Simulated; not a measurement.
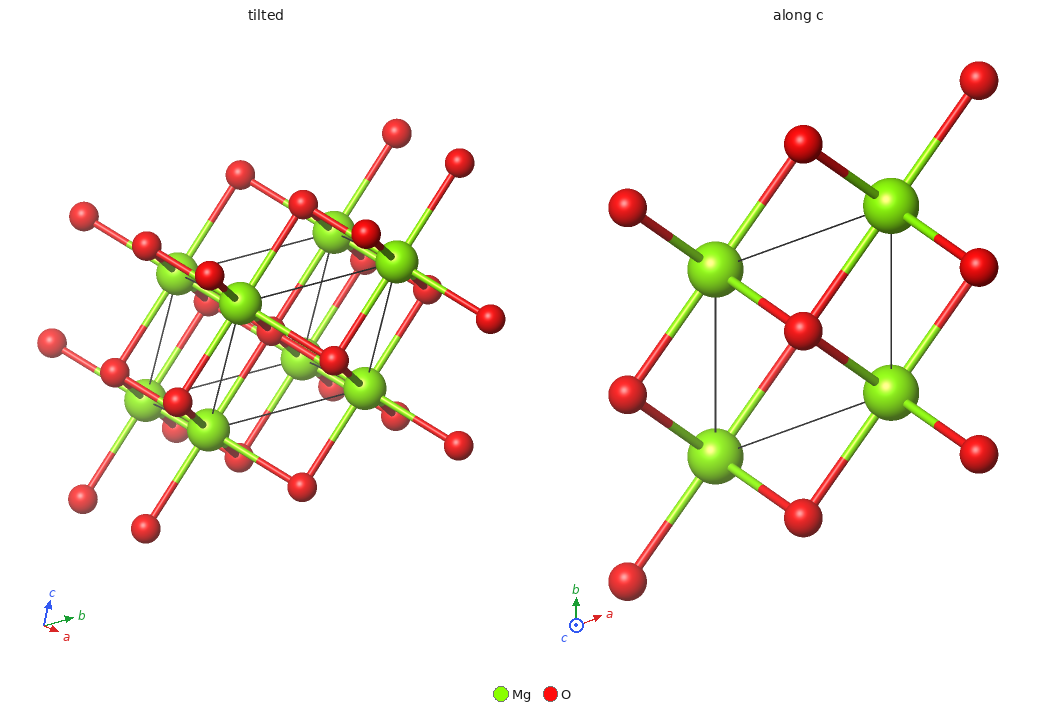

The image is a ball-and-stick drawing of a crystal, viewed slightly off an axis and along the c axis. The wireframe shows the simulation cell. Some neighbours outside the box are added.

This input was run:
```yaml
crystal:
  lattice:
    - [0.0171326694, 2.1021680256, 2.1021680256]
    - [2.1021680256, 0.0171326694, 2.1021680256]
    - [2.119300695, 2.119300695, 0.0]
  atoms:
    - { symbol: Mg, position: [0.0, 0.0, 0.0] }
    - { symbol: O, position: [0.5, 0.5, 0.5] }
kpoints:
  mp_grid: { grid: [6, 6, 6] }
hamiltonian:
  xc: pbe
scf:
  occupations: { method: fixed }
gw:
  n_empty_bands: 77
  ecut_chi: 150
  qp_bands: [v2, c2]
  qp_kpoints: band_edges
  screening: { model: contour_deformation }
```
Run as:
```sh
dft run input.yaml --threads 4 --pin off --max-ram 5529MiB --backend cpu --events-out ev --progress --plain --runs-dir out
```

The numbers come from an electronic-structure code, G0W0 on PBE, plane waves, PAW, using a basis cut at 420 eV, a 6×6×6 sampling of the Brillouin zone, no spin polarisation.

> What is the band gap, if any?

An insulator with a GW gap of 7.16 eV on the k-mesh; by the Kohn–Sham levels that the GW step starts from, with a gap of 4.73 eV, direct.

It derives from a structure based on an entry of the Crystallography Open Database. Earlier steps of the study may have refined or changed the cell and positions. It went into a calculation with the program.

Run time: the run behind this (2 atoms in its input) took 29 s (wall time) on 4 threads of Arm Neoverse V1, with a peak memory of 0.35 GiB. The host was shared, so the time is rough. The program was a development build.
